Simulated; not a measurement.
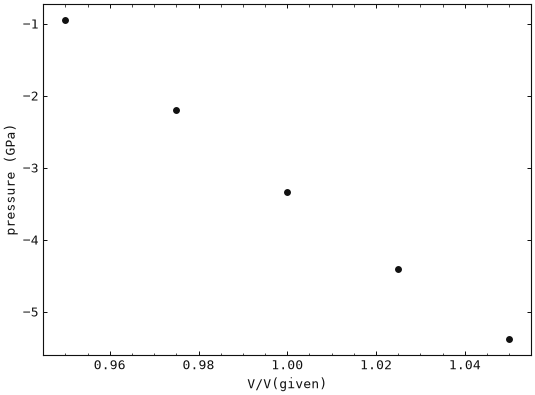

Plotted: pressure against V/V(given) for Th, space group Im-3m (No. 229).

Structure:
```
Th
1.0
    -2.05500    2.05500    2.05500
     2.05500   -2.05500    2.05500
     2.05500    2.05500   -2.05500
Th
1
Direct
  0.00000 0.00000 0.00000
```

Calculation: periodic Kohn-Sham DFT of a crystal at fixed atoms, scaled to the stated factor times the given cell; pressure positive in compression. Level: PBE, no spin-orbit coupling.

```
       setting            value
        method  frozen-core PAW
    relativity           scalar
        k mesh         14×14×14
   occupations      Fermi–Dirac
smearing width          0.03 eV
   wave cutoff           420 eV
       PAW set           soft_2
```

V(given) is 34.71 Å³/atom.

Q: What does the pressure do across the range?

A: It falls from −0.944 GPa at V/V(given) 0.950 to −5.383 GPa at 1.050.

Limits of the calculation: no spin-orbit coupling on heavy atoms; the volumes run don't bracket the minimum of the energy, so any equilibrium value is extrapolated.

Run times: 5 timed runs behind this needed 2.7 to 7.3 s of wall time each (median 4.1 s), on one thread of Intel Xeon Platinum 8488C (Sapphire Rapids), where recorded. Some hosts were shared with other jobs. The program was a development build.
